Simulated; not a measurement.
The calculation's input:

```
crystal:
  lattice:
    - [4.3693747848, 0.0, 0.0]
    - [0.0, 4.3693747848, 0.0]
    - [0.0, 0.0, 11.206250623]
  atoms:
    - { symbol: Sn, position: [0.0, 0.5, 0.62777089] }
    - { symbol: Sn, position: [0.5, 0.0, 0.37222911] }
    - { symbol: Se, position: [0.0, 0.5, 0.38396051] }
    - { symbol: Se, position: [0.5, 0.0, 0.61603949] }
hamiltonian:
  xc: r2scan
  pseudopotentials: { kind: paw }
kpoints:
  mp_grid: { grid: [6, 6, 3] }
scf:
  occupations: { method: fermi_dirac, width: 0.05 }
output:
  forces: true
  stress: true
  eigenvalues: true
  write_density: true
  write_potential: true
  elf: true
  volumetric_format: npy
```

Run with:

```sh
dft run input.yaml --threads 2 --pin off --max-ram 5632MiB --backend cpu --events-out ev --progress --plain --runs-dir out
```

Below, planes, directions and counts refer to the conventional cell (a = 4.37 Å, b = 4.37 Å, c = 11.21 Å, α = 90.00°, β = 90.00°, γ = 90.00°).

Space group P4/nmm; a cell that goes back to a database of computed crystals (as listed there, or changed since), not necessarily the ambient phase; not relaxed (largest force 0.4 eV/Å).

The calculation used an electronic-structure code, Kohn-Sham DFT of a periodic cell, r2SCAN, built-in PAW.

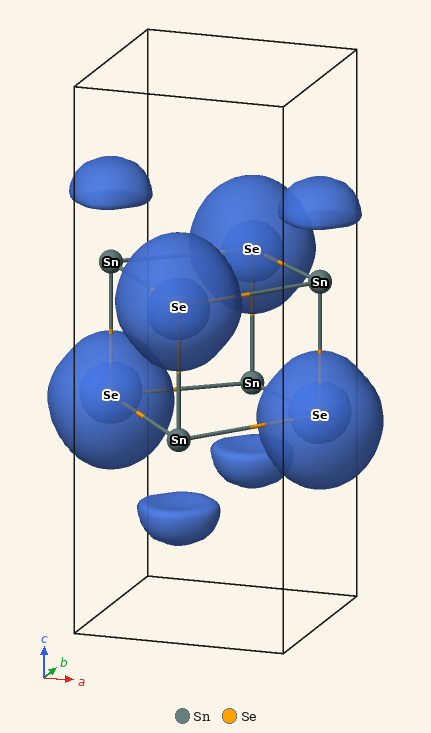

SnSe. Isosurface of the electron localisation function at 0.7 (blue), seen slightly off an axis. Only the valence region is drawn (cores and ρ < 0.01 e/Å³ removed). Sticks mark near contacts.

Where are the electrons localised?

At this value the surface marks out two lobes on Sn, pointing away from the bonds (lone pairs) and two regions wrapped around Se (the valence shell of each), counted in one cell of 4 atoms. Any copies at cell faces, edges or corners count once.

Values along some short contacts:
Sn–Se (2.73 Å): the ELF is about 0.60 at the midpoint. Sn–Se (3.09 Å): the ELF is about 0.40 at the midpoint and 0.30 at its lowest between the atoms.

Metal or insulator at this level of theory?

It is gapped, with a Kohn–Sham gap of 1.8 eV on the k-point mesh, an upper bound to the gap of this method.

Cost: a run of the r2SCAN single point behind this (4 atoms in its input) needed 14 s of wall time on 2 threads of AMD EPYC 7R43 (Zen 3), with a peak memory of 0.93 GiB. The host was shared, and the program was a development build.
